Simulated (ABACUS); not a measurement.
**Energy of TaW along an even scaling of the cell**

System: TaW (2 atoms in the cell).
Method: Kohn-Sham DFT of a periodic cell, PBEsol, PseudoDojo NC SR 0.4.1 PBEsol standard, no spin polarisation (ABACUS 3.10.1).

The 7 runs differ only in the geometry, by an even scaling of the cell at fixed fractional positions. The structure derives from a Materials Project entry.

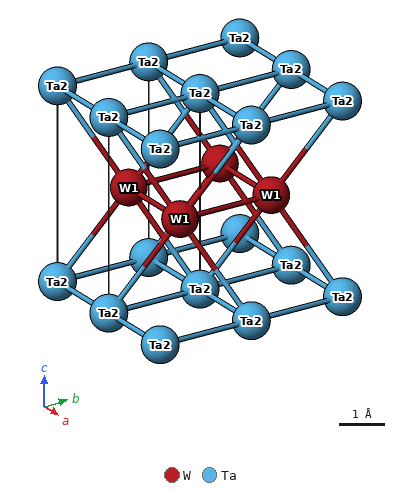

Figure 1. The structure of run 4 (ball-and-stick view of the cell of the calculation, repeated 2 × 2 × 1, seen slightly off an axis; atoms are numbered from 1 in the order of the input). An atom can appear more than once, as a periodic image.

## Input of run 4
```
INPUT_PARAMETERS
suffix              TaW
calculation         scf
basis_type          pw
pseudo_dir          ./
symmetry            1
dft_functional      pbesol
ecutwfc             74
pseudo_rcut         7
nspin               1
nbands              18
ks_solver           dav
smearing_method     fd
smearing_sigma      0.00367493
scf_thr             1e-08
scf_nmax            100
mixing_type         broyden
mixing_beta         0.7
cal_force           1
cal_stress          1
kpar                4
```

## File STRU of run 4
```
ATOMIC_SPECIES
W 183.8400 W.upf
Ta 180.9479 Ta.upf

LATTICE_CONSTANT
1.8897261246

LATTICE_VECTORS
1.6141287900 -2.3070255000 0.0000000000
1.6141287900 2.3070255000 0.0000000000
0.0000000000 0.0000000000 4.5213984100

ATOMIC_POSITIONS
Direct

W
0.0
1
0.5000000000 0.5000000000 0.5000000000 1 1 1

Ta
0.0
1
0.0000000000 0.0000000000 0.0000000000 1 1 1
```

## File KPT of run 4
```
K_POINTS
0
Gamma
10 10 6 0 0 0
```

Command:
```bash
OMP_NUM_THREADS=1 mpirun -np 4 abacus > log
```

Run 5 differs from it as follows:
```diff
-1.6141287900 -2.3070255000 0.0000000000
-1.6141287900 2.3070255000 0.0000000000
-0.0000000000 0.0000000000 4.5213984100
+1.6248186962 -2.3223042598 0.0000000000
+1.6248186962 2.3223042598 0.0000000000
+0.0000000000 0.0000000000 4.5513423185
```

## Results, with one run withheld

```csv
run,volume per atom (Å³),"free energy per atom, from the lowest run given (meV)",pressure (GPa)
1,15.827,25.67,12.25
2,16.163,6.55,5.97
3,16.500,0.00,0.28
4,16.837,4.81,−4.84
5,17.174,?,?
6,17.510,44.13,−13.63
7,17.847,76.74,−17.40
```

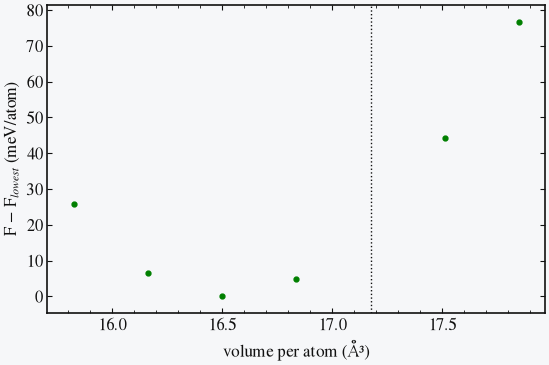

Figure 2. Free energy per atom of the runs given; the dotted line marks run 5.

Estimate the energy of run 5 from the others.

A cubic polynomial in V^(−2/3) (the Birch–Murnaghan form), fitted to the 6 runs given, misses them by at most 0.01 meV per atom. With x = V^(−2/3) − 0.15272 Å⁻², it reads F = 2.6697 − 3720.5 x + 1.283e+06 x² + 5.4017e+05 x³ (meV per atom). At run 5 it gives 19.90 meV per atom, and the run itself gives 19.85. The slope of the fit gives a pressure −dF/dV of −9.44 GPa there, and the run prints −9.46 GPa. The fit has its minimum at 16.520 Å³ per atom, where V d²F/dV² gives 263 GPa. Cell shape and fractional positions are held, so this is the stiffness under even scaling; the relaxed bulk modulus wasn't computed.

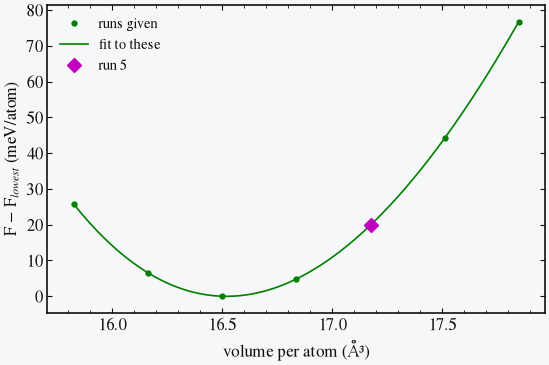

Figure 3. The fit and the withheld run.

## Some lines of the output (run 5)
```
[...]
                             Volume (A^3) = 34.3473
 E_Fermi        1.4610715241         19.8788979138
 E_Fermi        1.4365664854         19.5454897568
 E_Fermi        1.4361210591         19.5394294218
 E_Fermi        1.4354731150         19.5306136900
 E_Fermi        1.4349359466         19.5233051392
 E_Fermi        1.4349680687         19.5237421825
 E_Fermi        1.4349820650         19.5239326125
 E_KS(sigma->0) -281.8330242433      -3834.5350142812
 E_Fermi        1.4349870985         19.5240010963
 final etot is -3834.5421333 eV
 EFERMI = 19.524001096 eV
 TOTAL-PRESSURE: -94.615740 KBAR
 !FINAL_ETOT_IS -3834.5421332708015143 eV
```

Notes: Spin–orbit coupling is left out, which matters for Ta and W.

Run times: 7 timed runs behind this (PBEsol equation of state; inputs of 2 atoms) needed 45 to 54 s of wall time each (median 50 s), on 4 MPI ranks of Intel Xeon Platinum 8259CL (Skylake/Cascade Lake). The hosts were shared with other jobs, which can slow a run.
